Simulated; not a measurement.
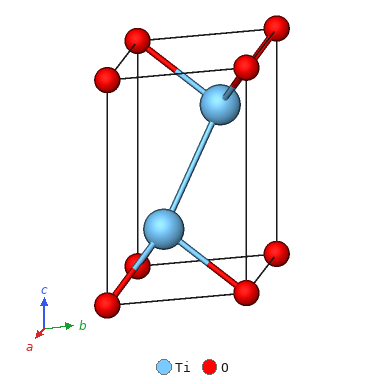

System: Ti₂O, space group P-3m1 (No. 164). The picture shows the cell.

The given structure:
```
CELL_PARAMETERS angstrom
2.95332 0.00000 0.00000
-1.47666 2.55765 0.00000
0.00000 0.00000 4.72922
ATOMIC_POSITIONS crystal
Ti 0.66667 0.33333 0.26209
Ti 0.33333 0.66667 0.73791
O 0.00000 0.00000 0.00000
```

Computed with an electronic-structure code: elastic stress-strain coefficients at zero temperature from small strains of the given cell, Voigt order xx yy zz yz xz xy, Cartesian axes of the cell vectors; plane waves with PAW datasets, Γ-centred k mesh. Level: PBEsol, no spin polarisation.

- wave cutoff: 420 eV
- k mesh: 18×18×10
- occupations: Fermi–Dirac
- smearing width: 0.15 eV
- ions: clamped
- strain amplitude: 0.005

Describe the result: the Young's modulus as a surface whose radius and colour give its value in each direction.

Over all directions E runs from 217 to 385 GPa, a ratio of 1.78. E is 298 GPa along x, 298 GPa along y and 308 GPa along z, and 336 GPa along the body diagonal x + y + z. The Hill averages are K = 200 GPa and G = 118 GPa with the ions clamped, Poisson's ratio 0.25; K/G = 1.70.

Stiffness matrix C (GPa), Voigt order:
```tsv
	xx	yy	zz	yz	xz	xy
xx	374.2	110.6	117.6	41.6	0.0	0.0
yy	110.6	374.2	117.6	-41.6	0.0	0.0
zz	117.6	117.6	364.6	0.0	0.0	0.0
yz	41.6	-41.6	0.0	116.5	0.0	0.0
xz	0.0	0.0	0.0	0.0	116.5	41.6
xy	0.0	0.0	0.0	0.0	41.6	131.8
```

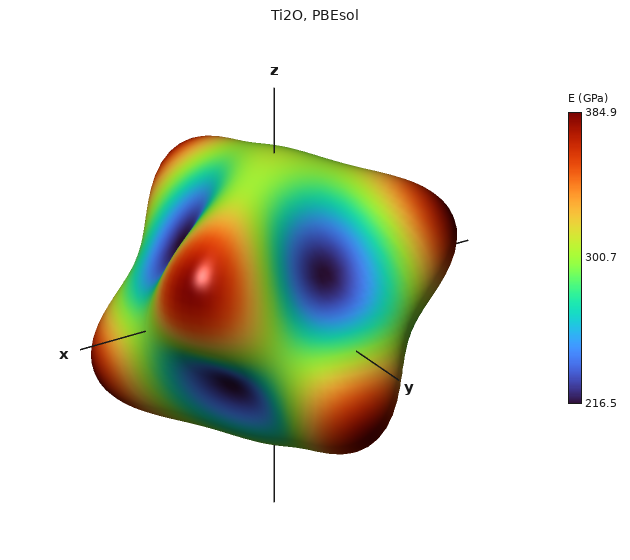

Caveats: metal sensitive to the k mesh; no spin polarisation, a magnetic state may lie lower.

Timing: the PBEsol elastic-constant run behind this (3 atoms in its input) took 2.8 min (wall time) on one thread of Arm Neoverse V2, with a peak memory of 0.84 GiB. Launch command: `dft run input.yaml --threads 1 --pin off --max-ram 3072MiB --backend cpu --events-out ev --progress --plain --runs-dir out`. The host was shared, and the program was a development build.
